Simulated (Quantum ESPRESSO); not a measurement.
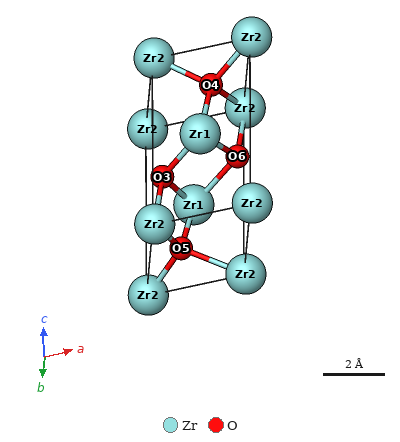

Figure 1. The input geometry (ball-and-stick view of the cell of the calculation, set on other vectors, seen at an oblique angle; atoms are numbered from 1 in the order of the input). An atom can appear more than once, as a periodic image.

**Fields calculation, with input and output: ZrO$_{2}$**

- system: ZrO$_{2}$ (6 atoms in the cell)
- method: Kohn-Sham DFT of a periodic cell, PBEsol, PseudoDojo 0.4.1 SR PBEsol standard, no spin polarisation (Quantum ESPRESSO 7.5)

The structure derives from an entry of the Crystallography Open Database.

Output
```
This program is part of the open-source Quantum ESPRESSO suite
     for quantum simulation of materials; please cite
         "P. Giannozzi et al., J. Phys.:Condens. Matter 21 395502 (2009);
         "P. Giannozzi et al., J. Phys.:Condens. Matter 29 465901 (2017);
         "P. Giannozzi et al., J. Chem. Phys. 152 154105 (2020);
          URL
     in publications or presentations arising from this work. More details at

     G-vector sticks info
     --------------------
     sticks:   dense  smooth     PW     G-vecs:    dense   smooth      PW
     Sum        1097    1097    323                46405    46405    7553

     Using Slab Decomposition

     bravais-lattice index     =            0
     lattice parameter (alat)  =       6.9037  a.u.
     unit-cell volume          =     445.9169 (a.u.)^3
     number of atoms/cell      =            6
     number of atomic types    =            2
     number of electrons       =        48.00
     number of Kohn-Sham states=           33
     kinetic-energy cutoff     =      84.0000  Ry
     charge density cutoff     =     336.0000  Ry
     scf convergence threshold =      1.2E-09
     mixing beta               =       0.5000
     number of iterations used =            8  TF        mixing
     Exchange-correlation= PBESOL
                           (   1   4  10   8   0   0   0)

     celldm(1)=   6.903733  celldm(2)=   0.000000  celldm(3)=   0.000000
     celldm(4)=   0.000000  celldm(5)=   0.000000  celldm(6)=   0.000000

     crystal axes: (cart. coord. in units of alat)
               a(1) = (  -0.027510  -0.719268  -0.694188 )
               a(2) = (  -0.721845  -0.025157  -0.696542 )
               a(3) = (   0.686018   0.690502  -1.332100 )

     reciprocal axes: (cart. coord. in units 2 pi/alat)
               b(1) = (  0.379631 -1.062142 -0.355061 )
               b(2) = ( -1.060714  0.378449 -0.350086 )
               b(3) = (  0.356802  0.355620 -0.382607 )

     PseudoPot. # 1 for Zr read from file:
     Zr.upf
     Pseudo is Norm-conserving + core correction, Zval = 12.0
     Generated using ONCVPSP code by D. R. Hamann
     Using radial grid of 1604 points,  6 beta functions with:
                l(1) =   0
                l(2) =   0
                l(3) =   1
                l(4) =   1
                l(5) =   2
                l(6) =   2

     PseudoPot. # 2 for O  read from file:
     O.upf
     Pseudo is Norm-conserving + core correction, Zval =  6.0
     Generated using ONCVPSP code by D. R. Hamann
     Using radial grid of  936 points,  5 beta functions with:
                l(1) =   0
                l(2) =   0
                l(3) =   1
                l(4) =   1
                l(5) =   2

     atomic species   valence    mass     pseudopotential
     Zr               12.00    91.22400     Zr( 1.00)
     O                 6.00    15.99900     O ( 1.00)

     No symmetry found

   Cartesian axes

     site n.     atom                  positions (alat units)
         1        Zr     tau(   1) = (  -0.0118867  -0.0183233  -1.3768068  )
         2        Zr     tau(   2) = (   0.6634602   0.6818895  -1.3308480  )
         3        O      tau(   3) = (   0.3370389   0.3288227  -0.9955774  )
         4        O      tau(   4) = (  -0.3702529  -0.3679270  -1.0364971  )
         5        O      tau(   5) = (   0.3411064   0.3084326  -1.6691997  )
         6        O      tau(   6) = (  -0.4317892  -0.3771981  -1.7302466  )

     number of k points=   132  Methfessel-Paxton smearing, width (Ry)=  0.0147

     Number of k-points >= 100: set verbosity='high' to print them.

     Dense  grid:    46405 G-vectors     FFT dimensions: (  45,  45,  72)

     Initial potential from superposition of free atoms

     starting charge      47.9957, renormalised to      48.0000
     Starting wfcs are random

     Self-consistent Calculation

     iteration #  1     ecut=    84.00 Ry     beta= 0.50
     Davidson diagonalization with overlap
     ethr =  1.00E-02,  avg # of iterations = 10.5

     total energy              =    -334.93055107 Ry
     estimated scf accuracy    <       1.96332879 Ry

     iteration #  2     ecut=    84.00 Ry     beta= 0.50
     Davidson diagonalization with overlap
     ethr =  4.09E-03,  avg # of iterations =  2.0

     total energy              =    -335.06364726 Ry
     estimated scf accuracy    <       0.21396208 Ry

     iteration #  3     ecut=    84.00 Ry     beta= 0.50
     Davidson diagonalization with overlap
     ethr =  4.46E-04,  avg # of iterations =  3.5

     total energy              =    -335.09479405 Ry
     estimated scf accuracy    <       0.03525903 Ry

     iteration #  4     ecut=    84.00 Ry     beta= 0.50
     Davidson diagonalization with overlap
     ethr =  7.35E-05,  avg # of iterations =  5.1

     total energy              =    -335.09331778 Ry
     estimated scf accuracy    <       0.01792059 Ry

     iteration #  5     ecut=    84.00 Ry     beta= 0.50
     Davidson diagonalization with overlap
     ethr =  3.73E-05,  avg # of iterations =  2.9

     total energy              =    -335.09843699 Ry
     estimated scf accuracy    <       0.00433156 Ry

     iteration #  6     ecut=    84.00 Ry     beta= 0.50
     Davidson diagonalization with overlap
     ethr =  9.02E-06,  avg # of iterations =  2.3

     total energy              =    -335.09825484 Ry
     estimated scf accuracy    <       0.00118557 Ry

     iteration #  7     ecut=    84.00 Ry     beta= 0.50
     Davidson diagonalization with overlap
     ethr =  2.47E-06,  avg # of iterations =  3.5

     total energy              =    -335.09848317 Ry
     estimated scf accuracy    <       0.00003944 Ry

     iteration #  8     ecut=    84.00 Ry     beta= 0.50
     Davidson diagonalization with overlap
     ethr =  8.22E-08,  avg # of iterations =  2.2

     total energy              =    -335.09848463 Ry
     estimated scf accuracy    <       0.00002581 Ry

     iteration #  9     ecut=    84.00 Ry     beta= 0.50
     Davidson diagonalization with overlap
     ethr =  5.38E-08,  avg # of iterations =  2.2

     total energy              =    -335.09848953 Ry
     estimated scf accuracy    <       0.00000143 Ry

     iteration # 10     ecut=    84.00 Ry     beta= 0.50
     Davidson diagonalization with overlap
     ethr =  2.99E-09,  avg # of iterations =  2.6

     total energy              =    -335.09848972 Ry
     estimated scf accuracy    <       0.00000048 Ry

     iteration # 11     ecut=    84.00 Ry     beta= 0.50
     Davidson diagonalization with overlap
     ethr =  1.00E-09,  avg # of iterations =  1.6

     total energy              =    -335.09848975 Ry
     estimated scf accuracy    <       0.00000021 Ry

     iteration # 12     ecut=    84.00 Ry     beta= 0.50
     Davidson diagonalization with overlap
     ethr =  4.36E-10,  avg # of iterations =  1.4

     total energy              =    -335.09848975 Ry
     estimated scf accuracy    <       0.00000006 Ry

     iteration # 13     ecut=    84.00 Ry     beta= 0.50
     Davidson diagonalization with overlap
     ethr =  1.30E-10,  avg # of iterations =  3.0

     total energy              =    -335.09848976 Ry
     estimated scf accuracy    <          7.4E-09 Ry

     iteration # 14     ecut=    84.00 Ry     beta= 0.50
     Davidson diagonalization with overlap
     ethr =  1.53E-11,  avg # of iterations =  2.2

     End of self-consistent calculation

     Number of k-points >= 100: set verbosity='high' to print the bands.

     the Fermi energy is    13.3101 ev

!    total energy              =    -335.09848976 Ry
     estimated scf accuracy    <          8.7E-10 Ry
     smearing contrib. (-TS)   =       0.00000000 Ry
     internal energy E=F+TS    =    -335.09848976 Ry

     The total energy is F=E-TS. E is the sum of the following terms:
     one-electron contribution =     -47.50762049 Ry
     hartree contribution      =      54.52216508 Ry
     xc contribution           =     -73.15607756 Ry
     ewald contribution        =    -268.95695679 Ry

     convergence has been achieved in  14 iterations

     Forces acting on atoms (cartesian axes, Ry/au):

     atom    1 type  1   force =    -0.06422916   -0.05177763    0.07592124
     atom    2 type  1   force =     0.06166608    0.04404427   -0.06636052
     atom    3 type  2   force =    -0.01085151    0.02683856   -0.05053809
     atom    4 type  2   force =    -0.03946731   -0.04022678    0.02501239
     atom    5 type  2   force =    -0.01608100    0.03697124   -0.01699081
     atom    6 type  2   force =     0.06896291   -0.01584966    0.03295579

     Total force =     0.194725     Total SCF correction =     0.000066

     Computing stress (Cartesian axis) and pressure

          total   stress  (Ry/bohr**3)                   (kbar)     P=        1.69
  -0.00027276  -0.00011876  -0.00023603          -40.12      -17.47      -34.72
  -0.00011876  -0.00036760  -0.00022728          -17.47      -54.08      -33.43
  -0.00023603  -0.00022728   0.00067474          -34.72      -33.43       99.26

=------------------------------------------------------------------------------=
   JOB DONE.
=------------------------------------------------------------------------------=
```

File pp_potential.out
```
This program is part of the open-source Quantum ESPRESSO suite
     for quantum simulation of materials; please cite
         "P. Giannozzi et al., J. Phys.:Condens. Matter 21 395502 (2009);
         "P. Giannozzi et al., J. Phys.:Condens. Matter 29 465901 (2017);
         "P. Giannozzi et al., J. Chem. Phys. 152 154105 (2020);
          URL
     in publications or presentations arising from this work. More details at

     ./tmp/pwscf.save/

     IMPORTANT: XC functional enforced from input :
     Exchange-correlation= PBESOL
                           (   1   4  10   8   0   0   0)
     Any further DFT definition will be discarded
     Please, verify this is what you really want

     G-vector sticks info
     --------------------
     sticks:   dense  smooth     PW     G-vecs:    dense   smooth      PW
     Sum        1097    1097    323                46405    46405    7553

     Using Slab Decomposition

     Calling punch_plot, plot_num =  11
     Writing data to file  potential.dat
     Reading data from file  potential.dat

     Writing data to be plotted to file potential.cube
     Plot Type: 3D                     Output format: Gaussian cube

=------------------------------------------------------------------------------=
   JOB DONE.
=------------------------------------------------------------------------------=
```

File pp_elf.out
```
This program is part of the open-source Quantum ESPRESSO suite
     for quantum simulation of materials; please cite
         "P. Giannozzi et al., J. Phys.:Condens. Matter 21 395502 (2009);
         "P. Giannozzi et al., J. Phys.:Condens. Matter 29 465901 (2017);
         "P. Giannozzi et al., J. Chem. Phys. 152 154105 (2020);
          URL
     in publications or presentations arising from this work. More details at

     ./tmp/pwscf.save/

     IMPORTANT: XC functional enforced from input :
     Exchange-correlation= PBESOL
                           (   1   4  10   8   0   0   0)
     Any further DFT definition will be discarded
     Please, verify this is what you really want

     G-vector sticks info
     --------------------
     sticks:   dense  smooth     PW     G-vecs:    dense   smooth      PW
     Sum        1097    1097    323                46405    46405    7553

     Using Slab Decomposition

     Calling punch_plot, plot_num =   8
     Message from routine do_elf_kin:
     elf/kin + US not fully implemented
     Writing data to file  elf.dat
     Reading data from file  elf.dat

     Writing data to be plotted to file elf.cube
     Plot Type: 3D                     Output format: Gaussian cube

=------------------------------------------------------------------------------=
   JOB DONE.
=------------------------------------------------------------------------------=
```

File pp_potential_ks.out
```
This program is part of the open-source Quantum ESPRESSO suite
     for quantum simulation of materials; please cite
         "P. Giannozzi et al., J. Phys.:Condens. Matter 21 395502 (2009);
         "P. Giannozzi et al., J. Phys.:Condens. Matter 29 465901 (2017);
         "P. Giannozzi et al., J. Chem. Phys. 152 154105 (2020);
          URL
     in publications or presentations arising from this work. More details at

     ./tmp/pwscf.save/

     IMPORTANT: XC functional enforced from input :
     Exchange-correlation= PBESOL
                           (   1   4  10   8   0   0   0)
     Any further DFT definition will be discarded
     Please, verify this is what you really want

     G-vector sticks info
     --------------------
     sticks:   dense  smooth     PW     G-vecs:    dense   smooth      PW
     Sum        1097    1097    323                46405    46405    7553

     Using Slab Decomposition

     Calling punch_plot, plot_num =   1
     Writing data to file  potential_ks.dat
     Reading data from file  potential_ks.dat

     Writing data to be plotted to file potential_ks.cube
     Plot Type: 3D                     Output format: Gaussian cube

=------------------------------------------------------------------------------=
   JOB DONE.
=------------------------------------------------------------------------------=
```

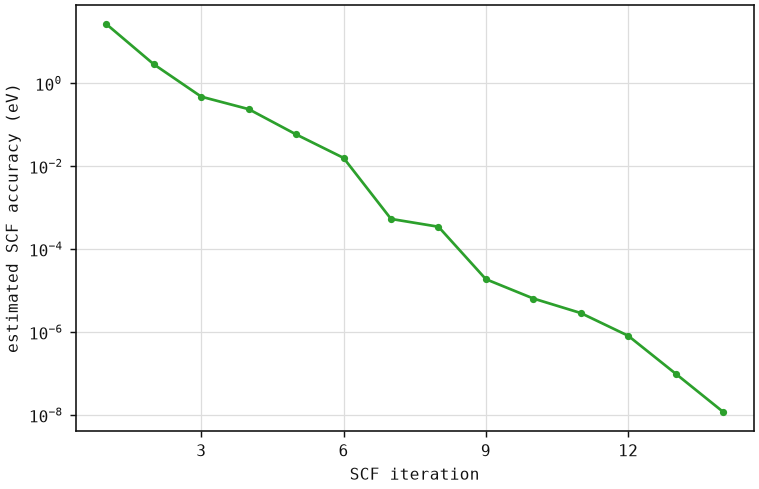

Figure 2. Convergence of the self-consistent field: estimated SCF accuracy against the iteration. The field takes 14 iterations in all.

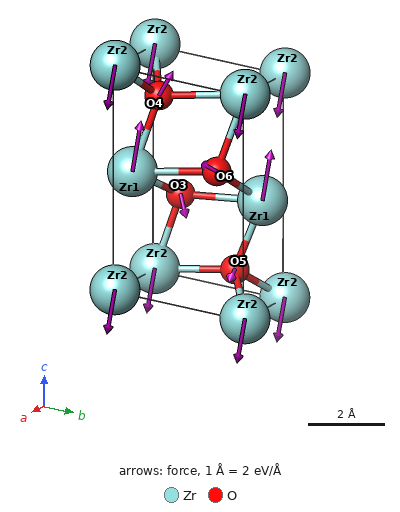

Figure 3. Forces on the atoms as pink arrows (ball-and-stick view of the cell of the calculation, set on other vectors, seen slightly off an axis; atoms are numbered from 1 in the order of the input). The largest act on Zr1 (2.88 eV/Å); Zr2 (2.59 eV/Å); O6 (2.01 eV/Å); O4 (1.59 eV/Å), among others. The geometry is not a stationary point of this energy.

This output came from the following input.

Input
```
&CONTROL
  calculation = 'scf'
  prefix = 'pwscf'
  outdir = './tmp'
  pseudo_dir = './pseudo'
  tprnfor = .true.
  tstress = .true.
  disk_io = 'low'
/
&SYSTEM
  ibrav = 0
  nat = 6
  ntyp = 2
  ecutwfc = 84
  nbnd = 33
  occupations = 'smearing'
  smearing = 'mp'
  degauss = 0.01469973
/
&ELECTRONS
  conv_thr = 1.2d-09
  electron_maxstep = 120
  mixing_beta = 0.5
  mixing_mode = 'TF'
  startingwfc = 'random'
/
ATOMIC_SPECIES
Zr    91.2240 Zr.upf
O     15.9990 O.upf
CELL_PARAMETERS angstrom
  -0.1005033800   -2.6276995800   -2.5360762700
  -2.6371141800   -0.0919050300   -2.5446746200
   2.5062298200    2.5226102800   -4.8665598500
ATOMIC_POSITIONS crystal
Zr     0.5038001100    0.4876747300    0.5160189100
Zr     0.0001394400    0.0202298700    0.9884092400
O      0.1321851500    0.1154783200    0.6181070600
O      0.6182510400    0.6163540800    0.1336222800
O      0.3945635700    0.3392730800    0.8700399700
O      0.8510606800    0.9209899200    0.3738025500
K_POINTS automatic
8 8 4 0 0 0
```

File pp_density.in
```
&INPUTPP
  prefix = 'pwscf'
  outdir = './tmp'
  filplot = 'density.dat'
  plot_num = 0
/
&PLOT
  nfile = 1
  filepp(1) = 'density.dat'
  iflag = 3
  output_format = 6
  fileout = 'density.cube'
/
```

File pp_potential.in
```
&INPUTPP
  prefix = 'pwscf'
  outdir = './tmp'
  filplot = 'potential.dat'
  plot_num = 11
/
&PLOT
  nfile = 1
  filepp(1) = 'potential.dat'
  iflag = 3
  output_format = 6
  fileout = 'potential.cube'
/
```

File pp_elf.in
```
&INPUTPP
  prefix = 'pwscf'
  outdir = './tmp'
  filplot = 'elf.dat'
  plot_num = 8
/
&PLOT
  nfile = 1
  filepp(1) = 'elf.dat'
  iflag = 3
  output_format = 6
  fileout = 'elf.cube'
/
```

File pp_potential_ks.in
```
&INPUTPP
  prefix = 'pwscf'
  outdir = './tmp'
  filplot = 'potential_ks.dat'
  plot_num = 1
/
&PLOT
  nfile = 1
  filepp(1) = 'potential_ks.dat'
  iflag = 3
  output_format = 6
  fileout = 'potential_ks.cube'
/
```

Run as:
```bash
OMP_NUM_THREADS=1 pw.x -in pw.in > pw.out
OMP_NUM_THREADS=1 pp.x -in pp_density.in > pp_density.out
OMP_NUM_THREADS=1 pp.x -in pp_potential.in > pp_potential.out
OMP_NUM_THREADS=1 pp.x -in pp_elf.in > pp_elf.out
OMP_NUM_THREADS=1 pp.x -in pp_potential_ks.in > pp_potential_ks.out
```

Key numbers

```csv
quantity,value
outcome,converged
space group (tolerance 0.01 Å),P1 (1)
electrons treated,48
free energy,−4559.2472 eV
Fermi energy,13.310 eV
gap on the k-point mesh,2.90 eV
pressure,0.17 GPa
largest force (length of the vector),2.883 eV/Å
hardware,"1 thread of Intel Xeon (Sapphire Rapids), 16 GiB of memory available, shared host"
wall time,8.7 min
peak memory,0.46 GiB
```

Remarks

Settings chosen away from the usual ones: mixing_mode set to TF; startingwfc set to random.
